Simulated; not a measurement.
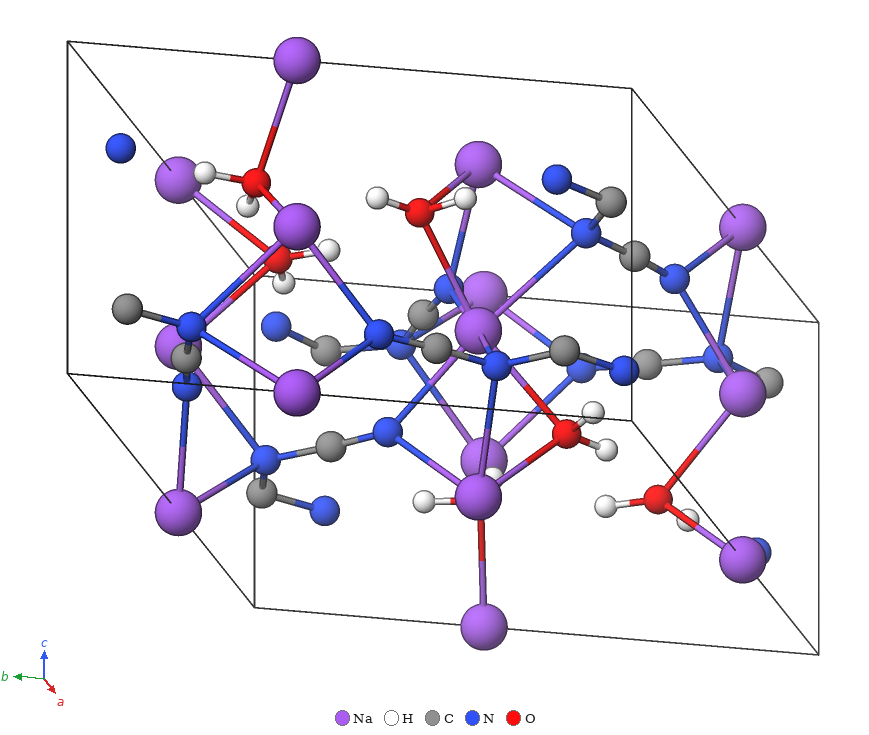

An orthographic ball-and-stick view of the structure, from a general direction. One conventional unit cell is outlined, and atoms on its boundary appear in each equivalent place. Cell: a = 10.303 Å, b = 10.303 Å, c = 6.598 Å, α = 90.00°, β = 90.00°, γ = 120.00°.

- Chemical formula NaH2C2N3O.
- The structure has P-62c (No. 190) symmetry and a primitive hexagonal lattice.
- The cell comprises 6 formula units: 6 Na, 12 H, 12 C, 18 N, 6 O.
- Na is linked to four N and two O in a distorted octahedral arrangement (about 2.4 to 2.6 Å to N, 2.4 Å to O). Every H atom has one O at about 1.0 Å as neighbours. Each O has two Na and two H (about 2.4 Å to Na, 1.0 Å to H). C takes two kinds of site: 6h with three N in a trigonal planar arrangement at about 1.4 Å; 6h with two N in a nearly linear arrangement at about 1.2 to 1.3 Å. N takes three kinds of site: 6h with two C in a bent arrangement at about 1.4 Å; 6h with two Na and two C (about 2.6 Å to Na, 1.3 to 1.4 Å to C); 6h with two Na and one C (about 2.4 Å to Na, 1.2 Å to C).
- With all bonds counted the structure is a three-dimensional framework. Leaving out the bonds to Na, what remains is separate H2O and C6N9 groups.

Starting structure: a structure listed in the Materials Project. Earlier steps of the study may have refined or changed the cell and positions. It went into a calculation with the program.

At this level of theory the cell isn't at rest (force components up to 1.3 eV/Å), so its distances can differ from those at equilibrium, the more so the softer the solid.
